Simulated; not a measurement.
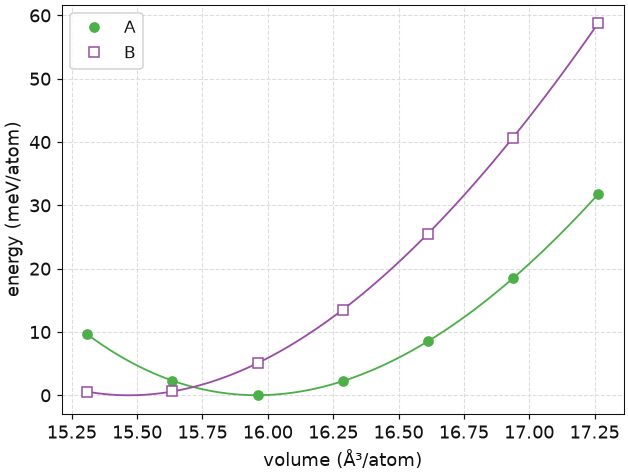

The picture above shows the energy against volume, with one curve for each functional, for TiAl₃ (space group Pmm2). The labels are replaced by letters. In alphabetical order the cases are: LDA; r2SCAN.

Computed with an electronic-structure code: plane-wave DFT, no spin polarisation; energies at scaled volumes of the given cell, shape and fractions fixed, counted from the fit's minimum, third-order Birch-Murnaghan fit. All runs: no spin polarisation.

k mesh 9×6×6; occupations Fermi–Dirac; smearing width 0.05 eV; potentials built-in PAW.

> Which letter stands for which functional?

A: r2SCAN; B: LDA.

Keep in mind: the atomic fractions, and in a volume scan the shape, are frozen while scaling, which makes layered, chain and framework solids too stiff.

Time and hardware: 16 timed runs behind this (inputs of 4 atoms) took 4 to 84 s of wall time each (median 10 s), on 2 threads of Arm Neoverse V1. The hosts were shared with other jobs. The program was a development build.
